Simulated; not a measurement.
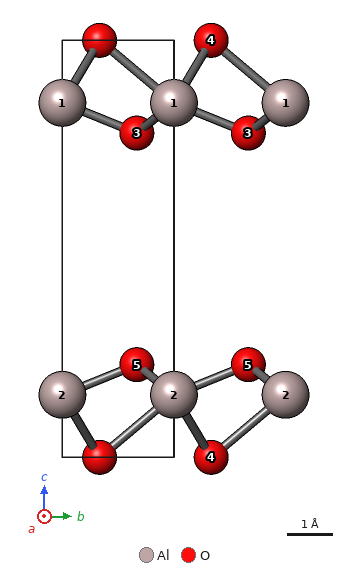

Starting structure of a crystal of Al2O3 (set up in P-6m2). Style: ball-and-stick. Shown: the cell of the calculation, repeated 1 × 2 × 1 with one cell outlined, along the a axis.

The run lets cell and atoms move.

All numbers below come from Kohn-Sham DFT of a periodic cell, r2SCAN, built-in PAW.

Input file:
```yaml
crystal:
  lattice:
    - [2.8843249483, 0.0, 0.0]
    - [-1.4421624742, 2.497898678, 0.0]
    - [0.0, 0.0, 9.33675446]
  atoms:
    - { symbol: Al, position: [0.0, 0.0, 0.85000767] }
    - { symbol: Al, position: [0.0, 0.0, 0.14999233] }
    - { symbol: O, position: [0.3333333333, 0.6666666667, 0.77768308] }
    - { symbol: O, position: [0.6666666667, 0.3333333333, 0.0] }
    - { symbol: O, position: [0.3333333333, 0.6666666667, 0.22231692] }
hamiltonian:
  xc: r2scan
  pseudopotentials: { kind: paw }
kpoints:
  mp_grid: { grid: [11, 11, 3] }
scf:
  occupations: { method: fermi_dirac, width: 0.05 }
output:
  forces: true
  stress: true
  eigenvalues: true
relax:
  f_tol: 0.01
  max_steps: 40
  cell: { stress_tol: 0.05 }
```

Launched with:
```bash
dft run input.yaml --threads 2 --pin off --max-ram 5632MiB --backend cpu --events-out ev --progress --plain --runs-dir out
```

**Where does the relaxation end?**

After 14 accepted moves (17 points after the start) the energy has fallen by 7.6 meV per atom. Largest force component: 0.39 eV/Å at the start, under 0.0001 eV/Å at the end. Pressure: −4.52 GPa at the start and 0.00 GPa at the end. The line search rejected the trial step at point 11 of the run, counted from 0. The SCF was repeated twice at an unchanged geometry on a basis and grid sized afresh for the cell, which shifted the energy by 1.2 meV per atom at most. The largest moves relative to the cell, 0.35 Å, are those of O3 and O5. O5 goes along +c. Largest moves by element: O 0.35 Å, Al 0.24 Å. The drawn cell changes as follows: a = b 2.884 → 2.856 Å (−1.0 %), c 9.337 → 7.662 Å (−17.9 %); the volume changes by −19.6 %. Near-neighbour distances that change, for instance: Al1–O4 2.176 → 2.154 Å, Al1–O3 1.797 → 1.779 Å. The space group stays P-6m2 (No. 187).

The end point in the same view:

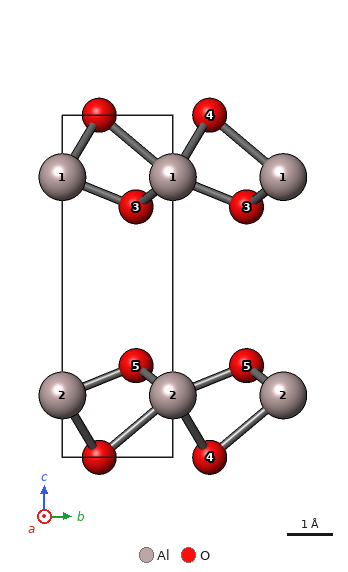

Limits of the set-up: without a dispersion correction the spacing of layers or molecules that only dispersion holds together is unreliable.

A run of the r2SCAN cell relaxation behind this (5 atoms in its input) took 87 s of wall time on 2 threads of Arm Neoverse V2, with a peak memory of 0.53 GiB. The host was shared, so the time is rough. The program was a development build.
